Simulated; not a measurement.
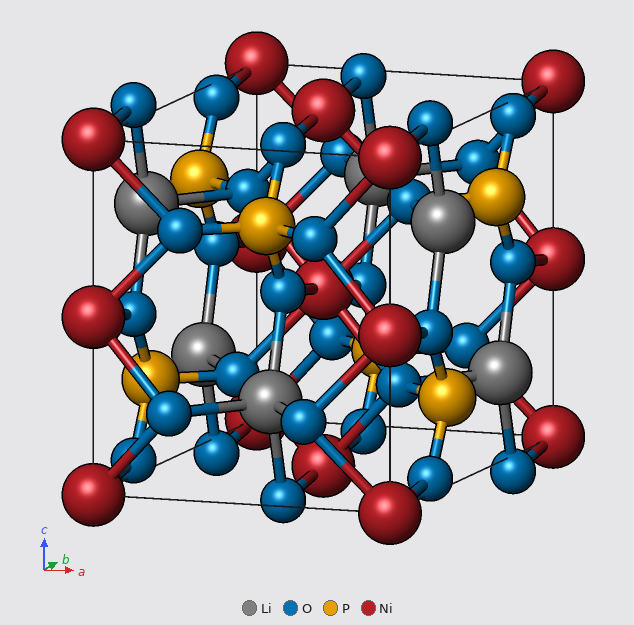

The crystal in a ball-and-stick representation, seen slightly off an axis. Lines trace the edges of the conventional unit cell.

Cell dimensions are a = 5.358 Å, b = 8.127 Å, c = 6.124 Å, α = 90.00°, β = 90.00°, γ = 90.00°.

The composition is LiNiPO4.

Question: What kind of lattice is this?

Answer: Base-centred orthorhombic.

Question: What lies around Ni?

Answer: Each Ni has six O in an octahedral arrangement at about 2.0 to 2.1 Å.

Question: What are the neighbours of Li?

Answer: Each Li has four O at about 1.9 to 2.1 Å.

Question: Describe the connectivity.

Answer: The bonds build a three-dimensional framework.

Starting structure: a structure as deposited in the Crystallography Open Database. Earlier steps of the study may have refined or changed the cell and positions. The program was used for an electronic-structure calculation on it.

At this level of theory the cell isn't at rest (compressed, at 9 GPa and force components up to 1.5 eV/Å), so its distances can differ from those at equilibrium, the more so the softer the solid.

The run behind this (14 atoms in its input) needed 11 s of wall time on 4 threads (processor not recorded). The program was a development build.
